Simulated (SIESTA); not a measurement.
## Li: 7 runs along one coordinate

System: Li (2 atoms in the cell).
Method: Kohn-Sham DFT of a periodic cell, PBE, PseudoDojo 0.4 standard, converted to PSML, no spin polarisation (SIESTA 5.4.2).

The 7 runs differ only in the geometry, by an even scaling of the cell at fixed fractional positions. The structure derives from an entry of the Crystallography Open Database.

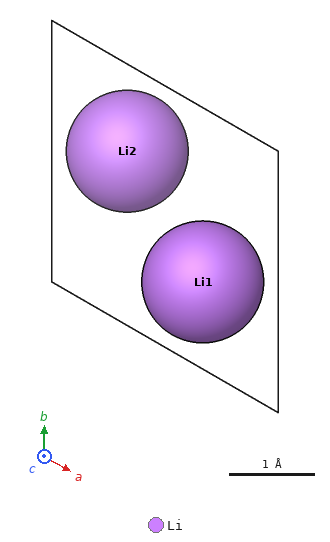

Figure 1. The structure of run 4 (spheres-only view of the cell of the calculation, along the c axis; atoms are numbered from 1 in the order of the input).

### Input of run 4
```
SystemName                      Li
SystemLabel                     Li
NumberOfSpecies                 1
NumberOfAtoms                   2
%block ChemicalSpeciesLabel
  1   3 Li
%endblock ChemicalSpeciesLabel
%include structure.fdf

%block kgrid.MonkhorstPack
   10   0   0  0.0
    0  10   0  0.0
    0   0   5  0.0
%endblock kgrid.MonkhorstPack
XC.Functional                   GGA
XC.Authors                      PBE
PAO.BasisSize                   DZP
PAO.EnergyShift                 0.002 Ry
Mesh.Cutoff                     800 Ry
OccupationFunction              FD
ElectronicTemperature           0.05 eV
MaxSCFIterations                120
SCF.MustConverge                false
SCF.Mixer.Method                Pulay
SCF.Mixer.Weight                0.25
SCF.Mixer.History               8
SCF.DM.Tolerance                5.0e-05
SCF.H.Tolerance                 1.0e-03 eV
WriteForces                     true
Charge.Mulliken                 end
Charge.Hirshfeld                end
Charge.Voronoi                  end
SaveRho                         true
SaveElectrostaticPotential      true
%block PAO.PolarizationScheme
  Li non-perturbative
%endblock PAO.PolarizationScheme
%block PAO.Basis
  Li 3
  n=1 0 1
    2.890
  n=2 0 2
    9.500 0.000
  n=2 1 1
    9.500
%endblock PAO.Basis
```

### File structure.fdf of run 4
```
LatticeConstant                 1.0 Ang
%block LatticeVectors
     3.1110000000     0.0000000000     0.0000000000
    -1.5555000000     2.6942050312     0.0000000000
     0.0000000000     0.0000000000     5.0930000000
%endblock LatticeVectors
AtomicCoordinatesFormat         Fractional
%block AtomicCoordinatesAndAtomicSpecies
     0.6666666667     0.3333333333     0.7500000000  1  Li
     0.3333333333     0.6666666667     0.2500000000  1  Li
%endblock AtomicCoordinatesAndAtomicSpecies
```

Command:
```bash
siesta < Li.fdf > Li.out 2>&1
```

Run 3 has the same physical settings and fractional positions; its lattice vectors (Å) are:
```
   3.090120    0.000000    0.000000
  -1.545060    2.676123    0.000000
   0.000000    0.000000    5.058818
```

### Results, with one run withheld

| run | volume per atom (Å³) | free energy per atom, from the lowest run given (meV) | pressure (GPa) |
| --- | --- | --- | --- |
| 1 | 20.063 | 0.98 | 0.55 |
| 2 | 20.490 | 0.00 | 0.19 |
| 3 | 20.917 | ? | ? |
| 4 | 21.344 | 0.67 | −0.42 |
| 5 | 21.771 | 2.16 | −0.69 |
| 6 | 22.198 | 4.33 | −0.93 |
| 7 | 22.625 | 7.11 | −1.16 |

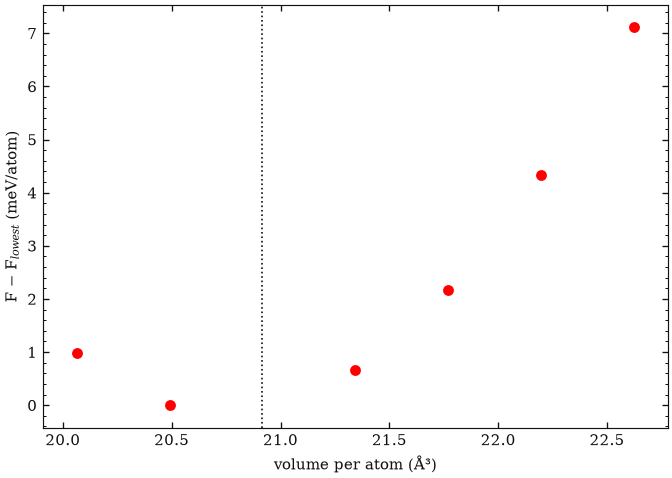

Figure 2. Free energy per atom of the runs given; the dotted line marks run 3.

Fit the runs given and predict run 3.

A cubic polynomial in V^(−2/3) (the Birch–Murnaghan form), fitted to the 6 runs given, misses them by under 0.01 meV per atom. With x = V^(−2/3) − 0.12980 Å⁻², it reads F = 0.77904 − 694.36 x + 1.3026e+05 x² − 1.3225e+05 x³ (meV per atom). At run 3 it gives −0.08 meV per atom, and the run itself gives −0.08. The slope of the fit gives a pressure −dF/dV of −0.13 GPa there, and the run prints −0.13 GPa. The fit has its minimum at 20.739 Å³ per atom, where V d²F/dV² gives 15.6 GPa. Cell shape and fractional positions are held, so this is the stiffness under even scaling; the relaxed bulk modulus wasn't computed.

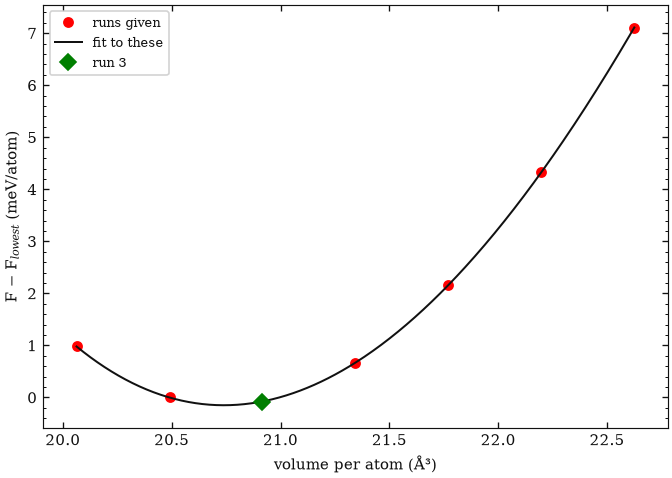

Figure 3. The fit and the withheld run.

### Some lines of the output (run 3)
```
[...]
outcell: Cell volume (Ang**3)        :     41.8341
stepf: Fermi-Dirac step function
siesta: Etot    =      -391.952394
siesta: FreeEng =      -391.959574
        iscf     Eharris(eV)        E_KS(eV)     FreeEng(eV)     dDmax    Ef(eV) dHmax(eV)
siesta: E_KS(eV) =             -391.9525
siesta: E_KS - E_eggbox =      -391.9525
siesta: Etot    =      -391.952460
siesta: FreeEng =      -391.959647
siesta:         Fermi =      -6.323117
siesta: Cell volume =         41.834098 Ang**3
    Orbital volume contribution        =           3.242250 eV
```

Notes: Points of doubt noted for this run: mulliken charges mean little with such far-reaching orbitals. With a small basis of atomic orbitals these values can differ much from converged plane-wave results.

Cost: 7 timed runs behind this (PBE single point; inputs of 2 atoms) took 16 to 22 s of wall time each (median 20 s), on one thread of Arm Neoverse V2. The hosts were shared with other jobs.
